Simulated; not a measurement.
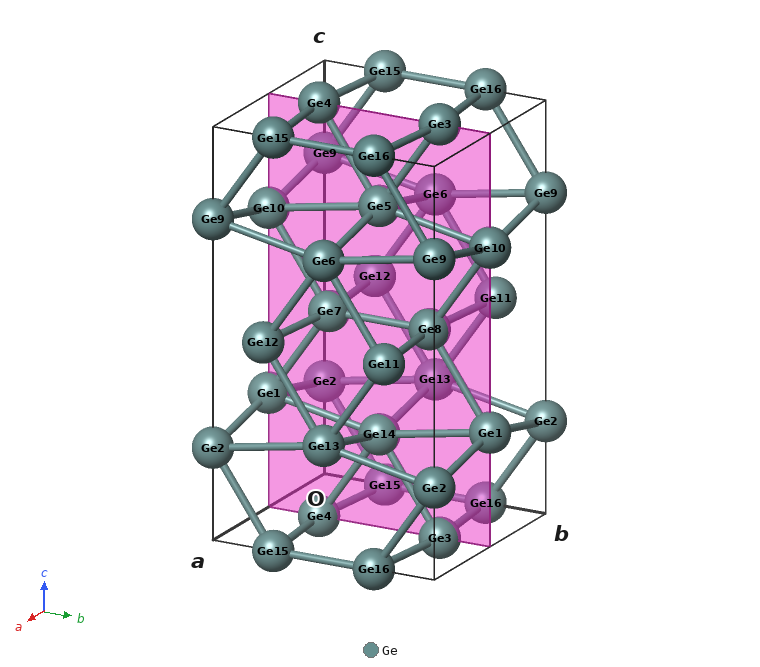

For Ge, coordinates from a relaxation with DFT PBEsol, scalar-relativistic, plane waves, PAW: the shaded plane is a symmetry element of the crystal. All values are computed from the atomic coordinates in the standard setting (tolerance 0.002 Å).

a = 5.224 Å, b = 5.701 Å, c = 9.877 Å, α = 90.00°, β = 90.00°, γ = 90.00°.

| atom | x | y | z |
| --- | --- | --- | --- |
| Ge1 | 0.5000 | 0.0000 | 0.2763 |
| Ge2 | 0.0000 | 0.0000 | 0.2237 |
| Ge3 | 0.5000 | 0.7728 | 0.0000 |
| Ge4 | 0.5000 | 0.2272 | 0.0000 |
| Ge5 | 0.5000 | 0.5000 | 0.7763 |
| Ge6 | 0.0000 | 0.5000 | 0.7237 |
| Ge7 | 0.5000 | 0.2728 | 0.5000 |
| Ge8 | 0.5000 | 0.7272 | 0.5000 |
| Ge9 | 0.0000 | 0.0000 | 0.7763 |
| Ge10 | 0.5000 | 0.0000 | 0.7237 |
| Ge11 | 0.0000 | 0.7728 | 0.5000 |
| Ge12 | 0.0000 | 0.2272 | 0.5000 |
| Ge13 | 0.0000 | 0.5000 | 0.2763 |
| Ge14 | 0.5000 | 0.5000 | 0.2237 |
| Ge15 | 0.0000 | 0.2728 | 0.0000 |
| Ge16 | 0.0000 | 0.7272 | 0.0000 |

Is it a mirror or a glide plane, and what is the operation?

It is a mirror plane, parallel to (1 0 0), through (1/2, 1/2, 1/2): x, y, z → −x+1, y, z.

Onto which atom does it carry each atom (up to whole multiples of a, b and c)?

Ge1 → Ge1, Ge2 → Ge2, Ge3 → Ge3, Ge4 → Ge4, Ge5 → Ge5, Ge6 → Ge6, Ge7 → Ge7, Ge8 → Ge8, Ge9 → Ge9, Ge10 → Ge10, Ge11 → Ge11, Ge12 → Ge12, Ge13 → Ge13, Ge14 → Ge14, Ge15 → Ge15, Ge16 → Ge16.

What is the crystal's space group?

Fmmm (No. 69).

Timing: the PBEsol cell relaxation behind this (4 atoms in its input) took 2.3 min (wall time) on one thread (processor not recorded). The program was a development build.
